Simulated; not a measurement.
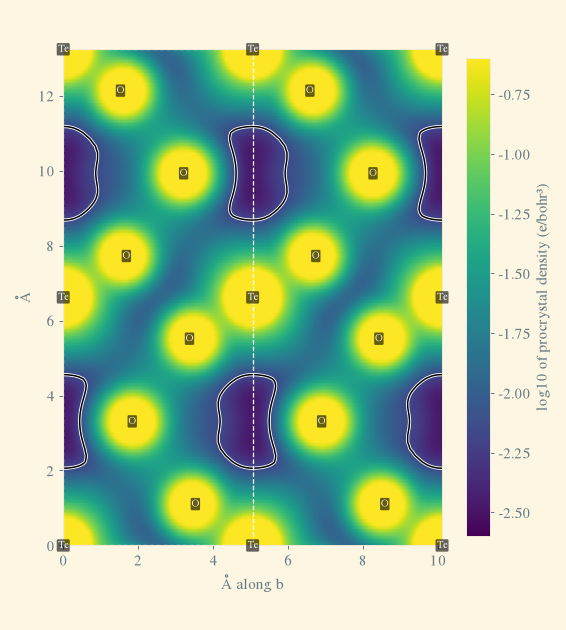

Procrystal electron density of TeO$_{3}$ (R-3c), computed on the section x = 0.000 (parallel to b and c; the dashed line is one cell). It is the sum of the densities of spherically averaged neutral Hartree-Fock atoms, not a self-consistent density. The black line is the 0.007 e/bohr³ contour that bounds the voids. From Rb on the atoms have core potentials, so only their outer electrons count. The usual level for crystal voids is 0.002 e/bohr³; this crystal has almost no region below it, so a higher level is used, which marks the interstitial space of lowest density.

Source of the atomic positions: the geometry relaxed with DFT, PAW plane waves, pbe.

Space group R-3c:H (No. 167). a = 5.053 Å, b = 5.053 Å, c = 13.237 Å, α = 90.00°, β = 90.00°, γ = 120.00°
| atom | site | symmetry | x | y | z |
| --- | --- | --- | --- | --- | --- |
| O | 18e | .2 | 0.0311 | 0.6977 | 0.0833 |
| Te | 6b | -3. | 0.0000 | 0.0000 | 0.0000 |

> What share of the cell is void by this measure?

The voids take about 6.4 % of the cell (19 Å³ of 292.7 Å³) and are bounded by about 77 Å² of surface per cell.

> What shape does the empty space take in three dimensions?

They are isolated pockets that do not connect across cells.

> How low does the density fall, and where?

To about 0.0034 e/bohr³ near 0.00, 0.00, 0.22 (fractional), 1.9 Å from the nearest nucleus.

> At what density do the voids first join through the crystal?

At about 0.011 e/bohr³, as a three-dimensional network.

The run behind this (8 atoms in its input) took 71 s on 2 threads of Arm Neoverse V1, with a peak memory of 0.44 GiB. Launch command: `dft run input.yaml --threads 2 --pin off --max-ram 3584MiB --backend cpu --events-out ev --progress --plain --runs-dir out`. The host was shared, and the program was a development build.
